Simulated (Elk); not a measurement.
**A series of single points on TlCl**

System: TlCl (Pm-3m, 2 atoms in the cell).
Method: Kohn-Sham DFT of a periodic cell, LDA, APW+lo converged, no spin polarisation (Elk 11.2.3 (patched build)).

The 7 runs differ only in the geometry, by an even scaling of the cell at fixed fractional positions. The structure derives from an entry of the Crystallography Open Database.

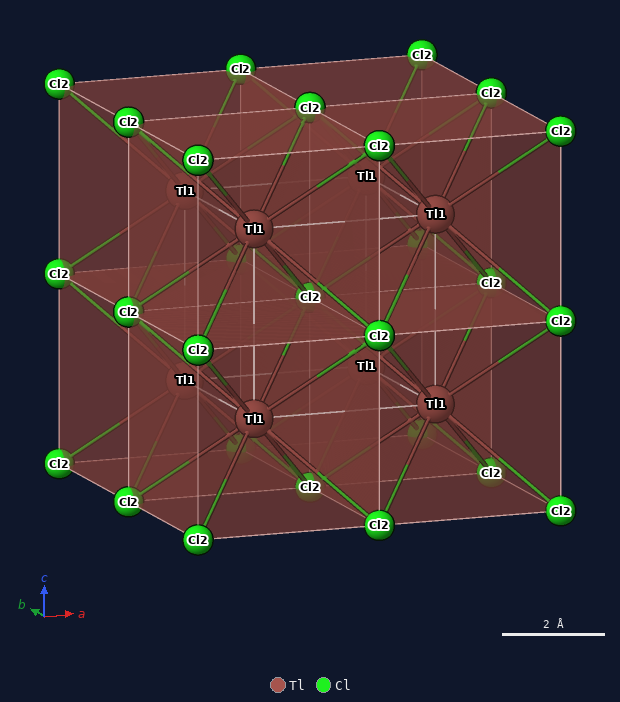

Figure 1. The structure of run 4 (polyhedral view of the cell of the calculation, seen slightly off an axis; polyhedra are completed across the faces of the cell; atoms are numbered from 1 in the order of the input). An atom can appear more than once, as a periodic image.

### Input of run 4
```
tasks
  0

xctype
  3

rgkmax
  10.0

gmaxvr
  20.0

lmaxapw
  10

lmaxo
  8

nrmtscf
  1.5

nxlo
  2

lorbcnd
  .true.

nempty
  8

epspot
  1e-06

epsengy
  1e-05

maxscl
  120

stype
  3

swidth
  0.001837466

tforce
  .true.

sppath
  './'

avec
  7.24520996182 0.00000000000 0.00000000000
  0.00000000000 7.24520996182 0.00000000000
  0.00000000000 0.00000000000 7.24520996182

atoms
  2
  'Tl.in'
  1
  0.0000000000 0.0000000000 0.0000000000   0.000 0.000 0.000
  'Cl.in'
  1
  0.5000000000 0.5000000000 0.5000000000   0.000 0.000 0.000

ngridk
  7 7 7
```

Command:
```bash
OMP_NUM_THREADS=2 elk
```

Run 2 has the same physical settings and fractional positions; its lattice vectors (Å) are:
```
   3.782183    0.000000    0.000000
   0.000000    3.782183    0.000000
   0.000000    0.000000    3.782183
```

### Results, with one run withheld

```tsv
run	volume per atom (Å³)	free energy per atom, from the lowest run given (meV)	gap on the mesh (eV)
1	26.488	0.00	2.28
2	27.052	?	?
3	27.615	15.50	2.33
4	28.179	25.84	2.36
5	28.743	37.60	2.38
6	29.306	50.58	2.40
7	29.870	64.65	2.42
```

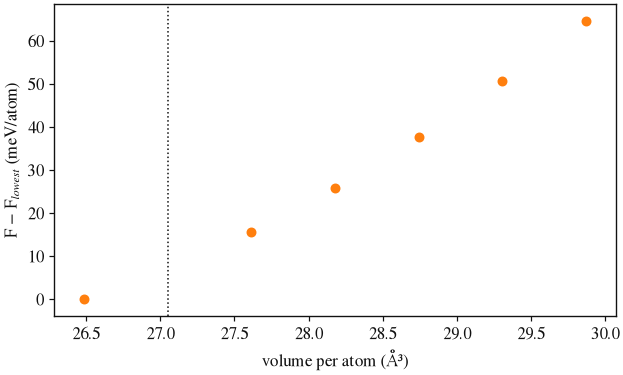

Figure 2. Free energy per atom of the runs given; the dotted line marks run 2.

Estimate the energy of run 2 from the others.

A cubic polynomial in V^(−2/3) (the Birch–Murnaghan form), fitted to the 6 runs given, misses them by under 0.01 meV per atom. With x = V^(−2/3) − 0.10761 Å⁻², it reads F = 28.822 − 8019.4 x + 4.2939e+05 x² + 2.2614e+06 x³ (meV per atom). At run 2 it gives 6.82 meV per atom, and the run itself gives 6.80. The fit has no minimum inside this range. The gap on the mesh goes, without turning, from 2.28 eV in run 1 to 2.42 eV in run 7; run 2 has 2.31 eV. These are gaps of this functional on this mesh, which can miss the band edges; they aren't the measured gap.

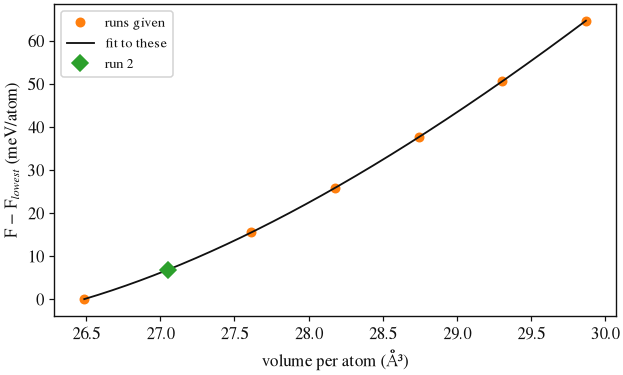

Figure 3. The fit and the withheld run.

### End of the output (run 2)
```
[...]



Charges :
 core                        :    72.00000000
 valence                     :    26.00000000
 interstitial                :    3.000731666
 muffin-tins (core leakage)
  species : 1 (Tl)
   atom 1                    :    79.40884182     (  0.3515149214E-04)
  species : 2 (Cl)
   atom 1                    :    15.59042652     (  0.1402061756E-04)
 total in muffin-tins        :    94.99926833
 total calculated charge     :    97.99998813
 total charge                :    98.00000000
 error                       :   0.1187475532E-04

┌──────────────────────────────┐
│ Self-consistent loop stopped │
└──────────────────────────────┘

Wrote STATE.OUT

Forces :
 species :    1 (Tl)
  atom :    1
   Hellmann-Feynman          :     0.00000000    0.00000000    0.00000000
   IBS                       :    -0.00000000    0.00000000    0.00000000
   total force               :     0.00000000    0.00000000    0.00000000
   total magnitude           :     0.00000000
 species :    2 (Cl)
  atom :    1
   Hellmann-Feynman          :     0.00000000    0.00000000    0.00000000
   IBS                       :    -0.00000000    0.00000000    0.00000000
   total force               :    -0.00000000    0.00000000    0.00000000
   total magnitude           :     0.00000000
```

Notes: Spin–orbit coupling is left out, which matters for Tl.

Cost: 7 timed runs behind this (LDA equation of state; inputs of 2 atoms) took 30 to 33 s of wall time each (median 31 s), on 2 threads of Arm Neoverse V1. The hosts were shared with other jobs.
